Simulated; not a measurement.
## A series of single points on SnSe$_{2}$

System: SnSe$_{2}$ (P-1, 3 atoms in the cell).
Method: DFT PBE+D3(BJ), scalar-relativistic, plane waves, PAW, no spin polarisation.

The 9 runs differ only in the geometry, by a shift of atoms along one path in a fixed cell. The shift s is measured from run 5: Se3 moves along the Cartesian direction (−0.71, −0.71, 0.00), and Se2 with it in fixed proportion. The structure derives from an entry of the Crystallography Open Database.

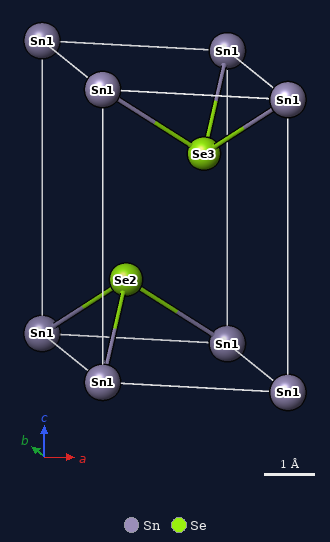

Figure 1. The structure of run 5 (ball-and-stick view of the cell of the calculation, seen slightly off an axis; atoms are numbered from 1 in the order of the input). An atom can appear more than once, as a periodic image.

## Input of run 5
```yaml
crystal:
  lattice:
    - [3.8109987816, 0.0, 0.0]
    - [-1.9054993908, 3.3004217586, 0.0]
    - [0.0, 0.0, 6.137]
  atoms:
    - { symbol: Sn, position: [0.0, 0.0, 0.0] }
    - { symbol: Se, position: [0.3479667029, 0.6773790367, 0.25] }
    - { symbol: Se, position: [0.6520332971, 0.3226209633, 0.75] }
basis:
  ecutwfc: 420
kpoints:
  mp_grid: { grid: [12, 12, 6] }
hamiltonian:
  xc: pbe
  dispersion: d3bj
scf:
  occupations: { method: gaussian, width: 0.05 }
output:
  forces: true
  stress: true
  eigenvalues: true
```

Command:
```bash
dft run input.yaml --threads 2 --pin off --max-ram 5120MiB --backend cpu --events-out ev --progress --plain --runs-dir out
```

Run 7 differs from it as follows:
```diff
-    - { symbol: Se, position: [0.3479667029, 0.6773790367, 0.25] }
-    - { symbol: Se, position: [0.6520332971, 0.3226209633, 0.75] }
+    - { symbol: Se, position: [0.377233442, 0.6988037767, 0.25] }
+    - { symbol: Se, position: [0.622766558, 0.3011962233, 0.75] }
```

## Results, with one run withheld

| run | shift s of Se3 (Å) | free energy per atom, from the lowest run given (meV) | pressure (GPa) | gap on the mesh (eV) | force along the path (eV/Å) |
| --- | --- | --- | --- | --- | --- |
| 1 | −0.2500 | 59.73 | 4.03 | 0.18 | 1.868 |
| 2 | −0.2000 | 32.20 | 3.57 | 0.34 | 1.430 |
| 3 | −0.1500 | 12.19 | 3.23 | 0.50 | 0.969 |
| 4 | −0.1000 | 0.00 | 3.02 | 0.63 | 0.491 |
| 5 | 0.0000 | 0.07 | 3.03 | 0.66 | −0.504 |
| 6 | 0.0500 | 12.75 | 3.25 | 0.60 | −1.019 |
| 7 | 0.1000 | ? | ? | ? | ? |
| 8 | 0.1250 | 48.08 | 3.89 | 0.46 | −1.810 |
| 9 | 0.1500 | 64.28 | 4.20 | 0.43 | −2.077 |

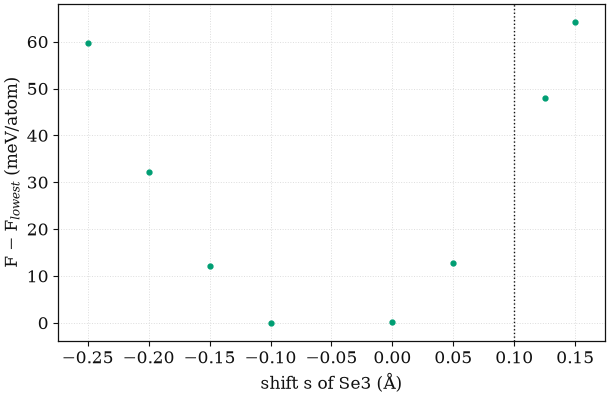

Figure 2. Free energy per atom of the runs given; the dotted line marks run 7.

Fit the runs given and predict run 7.

A cubic polynomial in the coordinate, fitted to the 8 runs given, misses them by at most 0.04 meV per atom. With x = s + 0.0469, it reads F = −4.0554 + 10.104 x + 1655.2 x² + 288.22 x³ (meV per atom). At run 7 it gives 34.06 meV per atom, and the run itself gives 34.10. The slope of the fit gives a force −dF/ds of −1.545 eV/Å along the path (summed over the atoms that move), and the printed forces give −1.545 eV/Å. The fit has its minimum at s = −0.0500 Å. The gap on the mesh lies between 0.18 eV (run 1) and 0.66 eV (run 5); run 7 has 0.50 eV. These are gaps of this functional on this mesh, which can miss the band edges; they aren't the measured gap.

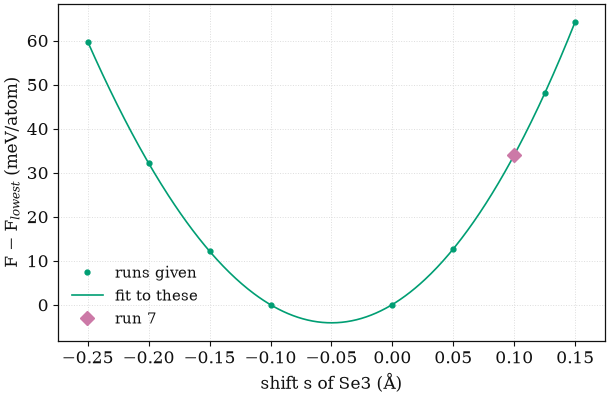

Figure 3. The fit and the withheld run.

## Output, shortened to warnings, some set-up lines, iterations and results (run 7)
```
Basis set: ecut = 420 eV, 1485 PW (Γ), exchange–correlation on 54×54×90 points (8 copies of the dense FFT grid, shifted against one another)
Symmetry: 2 space group operations
k-points: 436 of 864
Initial density: superposition of atomic densities (neutral atoms: chi_scale 0, normalization atom), corrected by the library's trained network
[...]
SCF iter   1: F=—  HF=-16964.253621 eV  |F-HF|=—  |Δ(HF+E_count)|=         —  Δρ=1.49e-3  dr2=2.06e-3  ethr=1.77e-3  ⟨swp⟩=6.5  Hψ=54544  notcnv=0
SCF iter   2: F=—  HF=-16964.252590 eV  |F-HF|=—  |Δ(HF+E_count)|=   1.03e-3  Δρ=7.20e-4  dr2=2.73e-4  ethr=4.48e-6  ⟨swp⟩=2.0  Hψ=25688  notcnv=0  defer=22
SCF iter   3: F=—  HF=-16964.252672 eV  |F-HF|=—  |Δ(HF+E_count)|=   8.18e-5  Δρ=3.20e-4  dr2=4.52e-5  ethr=5.93e-7  ⟨swp⟩=2.0  Hψ=21800  notcnv=0
SCF iter   4: F=—  HF=-16964.252700 eV  |F-HF|=—  |Δ(HF+E_count)|=   2.82e-5  Δρ=9.48e-5  dr2=4.59e-6  ethr=9.82e-8  ⟨swp⟩=2.0  Hψ=15260  notcnv=0
SCF iter   5: F=—  HF=-16964.252704 eV  |F-HF|=—  |Δ(HF+E_count)|=   4.23e-6  Δρ=1.82e-5  dr2=2.68e-7  ethr=9.97e-9  ⟨swp⟩=2.0  Hψ=15258  notcnv=0
SCF iter   6: F=-16964.252705 eV  HF=-16964.252705 eV  |F-HF|=3.03e-8  |Δ(HF+E_count)|=   2.83e-7  Δρ=6.16e-6  dr2=3.81e-8  ethr=2.17e-10  ⟨swp⟩=5.6  Hψ=51731  notcnv=0
SCF 1 converged in 6 iterations: F = -16964.252705 eV  dr2 = 3.81e-8
SCF converged after 6 iterations
Free energy (F): -16964.252705 eV
Harris-Foulkes:  -16964.252705 eV  (|F-HF|=3.03e-8)
Internal energy: -16964.252705 eV  (E = F + TS)
E sigma→0 (E₀):  -16964.252705 eV
Fermi energy:    8.453549 eV
--- Per-component energies (eV) ---
  E_band       = -858.066306
  E_kinetic    = 426.832196
  E_local      = -6097.615691  (includes V_loc(G=0)·N_el)
  E_nonlocal   = -1222.512100
  E_hartree    = 3126.125965
  E_xc         = -590.621958
  E_vxc        = -292.389593  (∫ρ·V_xc dr)
  E_paw        = -7963.672985  (= ΣΔE_a)
  E_vpaw       = 75.370674  (= ΣTr[D̂ρ^β])
  E_aug_tail   = -0.001181  (compensation charges beyond the density's cutoff)
  E_ewald      = -4641.704039
  E_disp       = -1.082911  (pairwise vdW)
  E_smearing   = -0.000000  (= −TS)
  E_closure    = -0.000000  (closes the sum)
  Σ components = -16964.252705   (vs F -16964.252705, Δ=0.00e0)
--- Forces (eV/Å), atoms counted from 1 ---
  atom   1  Sn     0.00000000     0.00000000     0.00000000
  atom   2  Se    -0.56675094    -0.52567824     0.88163687
  atom   3  Se     0.56675094     0.52567824    -0.88163687
  max |Σ_I F_I| component: 0.00e0 eV/Å
--- Stress (GPa, compression-positive) ---
        3.526024       0.630840      -3.140611
        0.630840       2.147590      -2.815940
       -3.140609      -2.815938       5.239070
  P = ⅓ Tr σ = 3.6376 GPa (36.376 kbar)
```

Cost: 9 timed runs behind this (PBE+D3(BJ) single point; inputs of 3 atoms) took 23 to 38 s of wall time each (median 28 s), on 2 threads of Intel Xeon Platinum 8259CL (Skylake/Cascade Lake). The hosts were shared, so the times are rough. The program was a development build.
